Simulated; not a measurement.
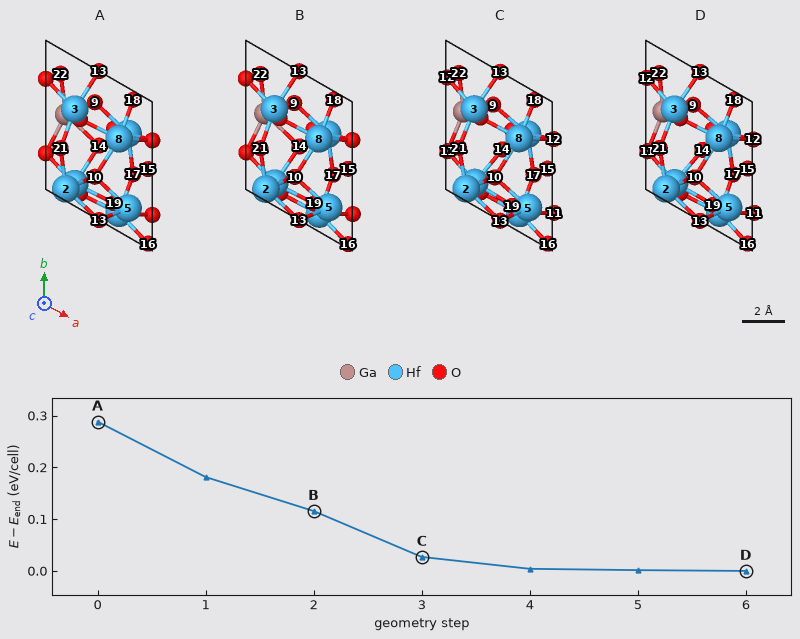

Frames of a relaxation of a defect cell of composition Hf₇GaO₁₆, marked on the history of the run. Style: ball-and-stick. Shown: the cell of the calculation (origin shifted), along the c axis.

The calculation used DFT PBEsol, scalar-relativistic, plane waves, PAW. Settings: plane-wave cutoff 420 eV; k-point mesh 2 × 2 × 2; occupations gaussian; smearing width 0.02 eV; mesh shifted by (0.5, 0.5, 0.5); collinear spin; atoms relaxed in a fixed cell; force threshold 0.03 eV/Å; at most 40 steps.

Q: What happens along the run?

A: An O atom moves most: 0.27 Å along [2 −1 1]. Largest moves by element: O 0.27 Å, Ga 0.19 Å, Hf 0.06 Å. The cell doesn't change. Among the contacts that change: Ga–O 2.228 → 2.676 Å, Hf–O 2.231 → 2.401 Å, Ga–O 2.049 → 1.916 Å, Hf–O 2.049 → 2.154 Å. Bond angles that change, for instance: Ga–O–Hf 108.1° → 118.2°, O–Ga–O 153.1° → 162.6°, O–Ga–O 116.2° → 107.7°. After 6 geometry steps the energy has fallen by 0.288 eV per cell of the calculation. Largest force component: 0.86 eV/Å at the start, 0.029 eV/Å at the end. The run took 120 s on 8 threads of Arm Neoverse V2, on a shared host, peak memory 2 GiB. From step 0 to 2: an O atom moves most (0.07 Å), energy −0.173 eV per cell of the calculation. From step 2 to 3: an O atom moves most (0.20 Å), energy −88.6 meV per cell of the calculation. From step 3 to 6: an O atom moves most (0.07 Å), energy −27.1 meV per cell of the calculation.

| step | E − E(0), meV/atom | largest force component, eV/Å |
| --- | --- | --- |
| 0 | 0.00 | 0.8597 |
| 1 | -4.46 | 0.5150 |
| 2 | -7.20 | 0.3901 |
| 3 | -10.89 | 0.2399 |
| 4 | -11.85 | 0.0932 |
| 5 | -11.95 | 0.0695 |
| 6 | -12.02 | 0.0290 |

Limits of the set-up: the k-point mesh is coarse for a cell with partly filled bands; the periodic images lie only 6.7 Å apart, so the values are limited by the cell's size.
